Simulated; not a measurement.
Structure data:

```
Ce Sn
1.0
     4.71100    0.00000    0.00000
     0.00000    4.71100    0.00000
     0.00000    0.00000    4.71100
Ce Sn
1 3
Direct
  0.00000 0.00000 0.00000
  0.00000 0.50000 0.50000
  0.50000 0.00000 0.50000
  0.50000 0.50000 0.00000
```

What would you see if this were drawn?

Answer. The formula is CeSn₃. It is primitive cubic, space group Pm-3m (No. 221). Its structure type: Cu₃Au (L1₂) type. Atoms per cell: 4 (1 Ce, 3 Sn). Ce is coordinated by twelve Sn in a cuboctahedral arrangement at 3.33 Å. Sn bonds to eight Sn and four Ce in a cuboctahedral arrangement (3.33 Å to Sn, 3.33 Å to Ce). The bonds build a three-dimensional framework.

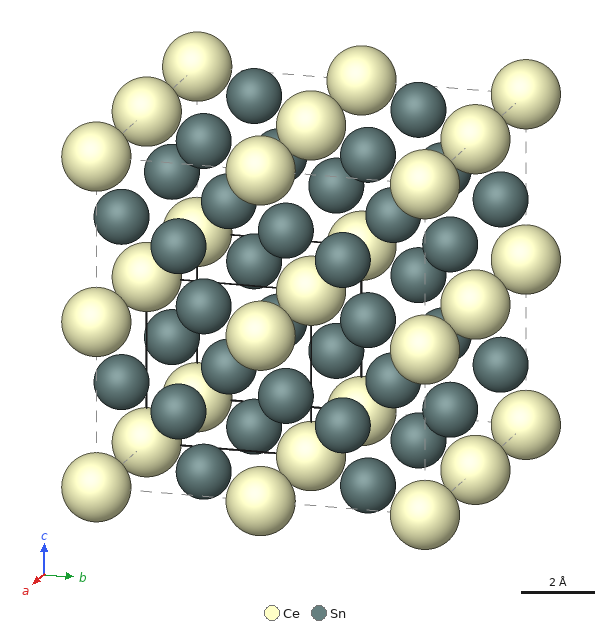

An orthographic spheres-only view of the structure, slightly off an axis. One conventional unit cell is drawn solid; the view covers 2×2×2 cells.

The structure was taken from a structure as deposited in the Crystallography Open Database. Earlier steps of the study may have refined or changed the cell and positions. It went into a calculation with the program.

Cost: the run behind this (4 atoms in its input) took 16 s on 2 threads (processor not recorded). The program was a development build.
